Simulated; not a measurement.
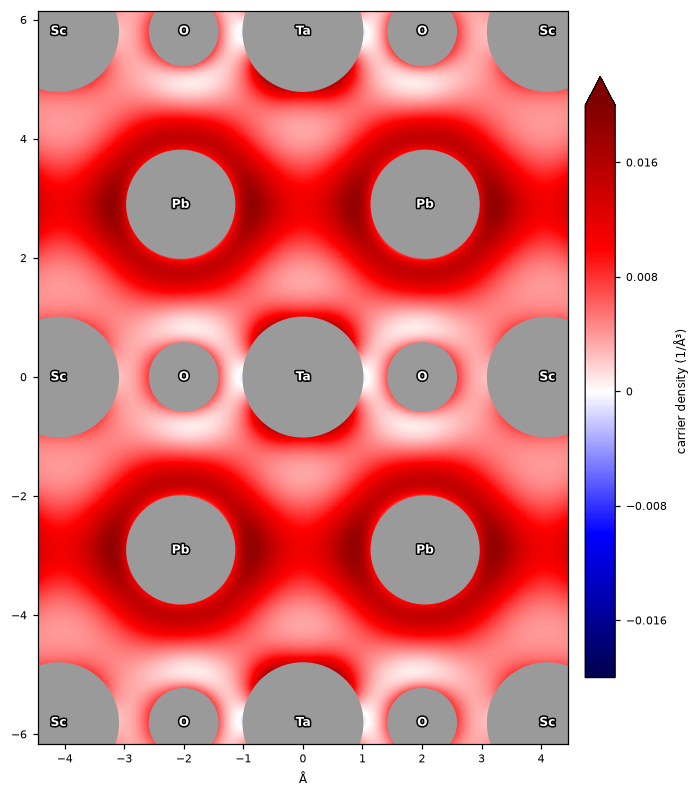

*ScTaPb$_{2}$O$_{6}$. Where the extra electron sits when 0.5 electron is added to the 10-atom cell of the calculation (uniform compensating background, atoms fixed); the change of density for each carrier, counted positive where the carrier is: a map on the (011) plane of the conventional cell, with grey discs over the atomic cores. Cores are masked to 1.0 Å (Sc), 1.0 Å (Ta), 0.9 Å (Pb) and 0.6 Å (O).*

Space group Fm-3m. The cell comes from a database of computed structures, not from a measurement.

Computed with DFT PBE, scalar-relativistic, plane waves, PAW.

In a PAW calculation such maps are meaningful between the atoms, not at the nuclei.

> Describe the change of density.

Summed over atomic cells sized by the Bader volumes, the added electron divides as Pb about 50 %, O about 40 %, Ta little and Sc little; the most favoured element is Pb, which fills 30 % of the volume. Over the whole cell, outside the cores, it is densest 1.2 Å from a lead nucleus. The counter-flow of charge adds up to under 0.1 e for each carrier. These are shares of the net change, screening included; the states that take the carrier can be more concentrated.

Run times: 2 min (electron) and 2 min (base cell), on 2 threads of AMD EPYC (Zen 3) (shared host).
